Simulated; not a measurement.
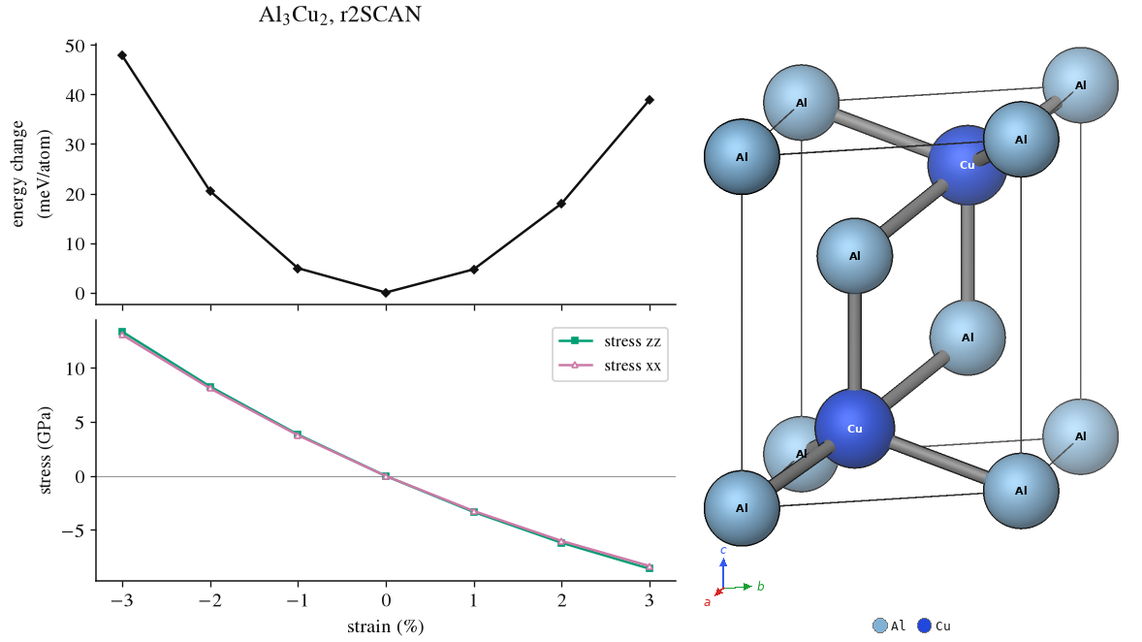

Method: energy, stress and cell of a relaxed crystal along a series of strains, atoms and what the cell freedom names relaxed within the symmetry; stress is positive in compression; plane waves with PAW datasets, Γ-centred k mesh; energies extrapolated to zero smearing. Level: r2SCAN, no spin polarisation.

- wave cutoff: 500 eV
- k mesh: 12×12×8
- occupations: Gaussian
- smearing width: 0.1 eV
- strain kind: isotropic
- cell freedom: cell held, all vectors scaled

Cell as given: a = 4.102 Å, b = 4.102 Å, c = 4.990 Å, α = 90.00°, β = 90.00°, γ = 120.00°; 5 atoms.

Figure. Energy change, stress zz and stress xx against strain for Al₃Cu₂, space group P-3m1 (No. 164). The cell is drawn beside the plot.

The stress yy equals the stress xx.

The energy rises on both sides of the starting structure, which is therefore the lowest of these points. The energy change is 47.90 meV/atom at strain −3 % and 38.94 meV/atom at 3 %; the lowest computed point is at strain 0 % (0.00 meV/atom). The stress zz falls from 13.35 GPa at strain −3 % to −8.59 GPa at 3 %, and changes sign near 0 %. The stress xx falls from 13.06 GPa at strain −3 % to −8.34 GPa at 3 %, and changes sign near 0 %. The solid is metallic at every point.

One of the inputs:
```
crystal:
  lattice:
    - [4.1018117831, 0.0, 0.0]
    - [-2.0509058916, 3.5522732057, 0.0]
    - [0.0, 0.0, 4.9898613934]
  atoms:
    - { symbol: Al, position: [0.0, 0.0, 0.0] }
    - { symbol: Al, position: [0.3333333333, 0.6666666667, 0.3501725384] }
    - { symbol: Al, position: [0.6666666667, 0.3333333333, 0.6498274616] }
    - { symbol: Cu, position: [0.3333333333, 0.6666666667, 0.8401683188] }
    - { symbol: Cu, position: [0.6666666667, 0.3333333333, 0.1598316812] }
basis:
  ecutwfc: 500
kpoints:
  mp_grid: { grid: [12, 12, 8] }
hamiltonian:
  xc: r2scan
scf:
  occupations: { method: gaussian, width: 0.1 }
output:
  forces: true
  stress: true
  eigenvalues: true
```

Command:
```bash
dft run input.yaml --threads 1 --pin off --max-ram 2560MiB --backend cpu --events-out ev --progress --plain --runs-dir out
```

Wall-clock times with 5 atoms in the input: r2SCAN single point, 60 s on one thread of AMD EPYC 7R43 (Zen 3); r2SCAN relaxation (6 runs), 2.6 to 3.7 min each on one thread of Intel Xeon at 2.5 GHz (Skylake/Cascade Lake). The times give a sense of scale, and aren't a controlled comparison. The hosts were shared with other jobs. The program was a development build.
